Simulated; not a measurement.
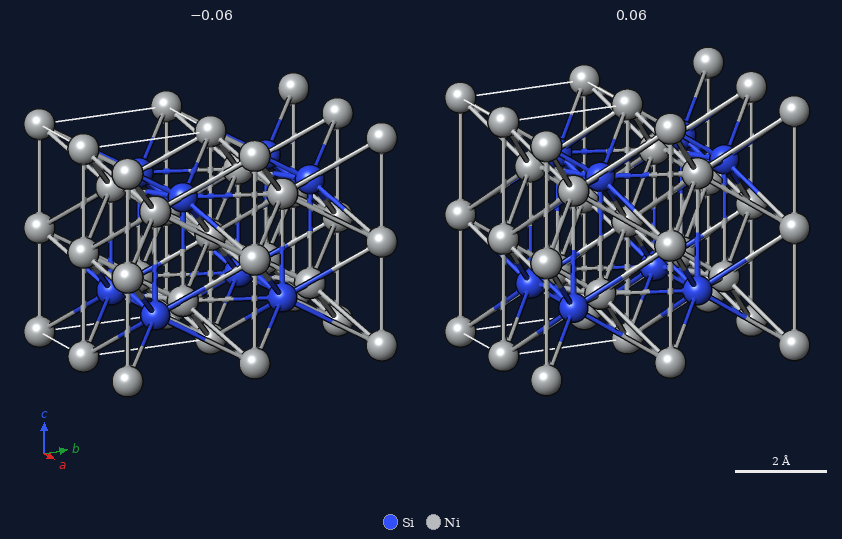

A crystal of SiNi2 (set up in P6_3/mmc), under uniaxial strain along c (a, b relaxed, atoms fixed by symmetry), with energies (extrapolated to zero smearing) counted from the relaxed crystal, which is the row at zero. The picture shows the first and the last member. Style: ball-and-stick. Shown: the cell of the calculation, repeated 2 × 2 × 1 with one cell outlined, slightly off an axis.

Computed with an electronic-structure code: DFT PBEsol, scalar-relativistic, plane waves, PAW. (plane-wave cutoff 420 eV; k-point mesh 12 × 12 × 8; occupations gaussian; smearing width 0.1 eV; no spin polarisation; force threshold 0.008 eV/Å)

```tsv
strain	energy (meV/atom)	a (Å)	c (Å)
−0.06	48.09	3.918	4.622
−0.04	?	?	?
−0.02	4.52	3.885	4.819
0.0	0.00	3.868	4.917
0.02	3.97	3.853	5.015
0.04	14.59	3.837	5.114
0.06	30.26	3.822	5.212
```

**Fill in the missing row.**

A parabola through three neighbouring rows (−0.06, −0.02, 0.0) gives, with Lagrange weights, (0.3333)(48.09) + (1.0000)(4.52) + (−0.3333)(0.00) = 20.55 meV/atom. The calculation gives 19.65 meV/atom (a = 3.901 Å, c = 4.720 Å). The estimate is 0.90 meV/atom too high. From the first member to the last: Ni–Si 2.311 → 2.606 Å, Ni–Ni 2.311 → 2.606 Å, Ni–Si 2.262 → 2.207 Å.

The whole series:

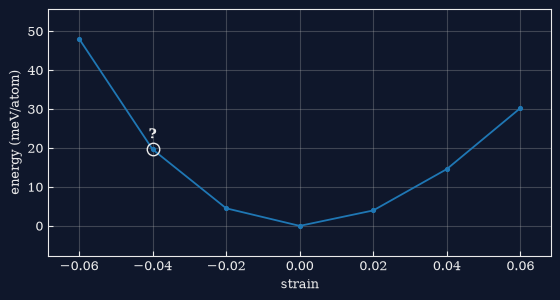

Whether another phase lies lower wasn't checked.

Limits of the set-up: an element that often carries a moment was run without spin polarisation.

Wall-clock times with 6 atoms in the input, where recorded: PBEsol single point, 12 s on one thread of AMD EPYC 7R43 (Zen 3); PBEsol cell relaxation (6 runs), 74 s to 1.7 min each on one thread of virtual AMD Turin (Zen 5). Launch command: `dft run input.yaml --threads 1 --pin off --max-ram 2560MiB --backend cpu --events-out ev --progress --plain --runs-dir out`. This isn't a like-for-like benchmark. The hosts were shared, so the times are rough. The program was a development build.
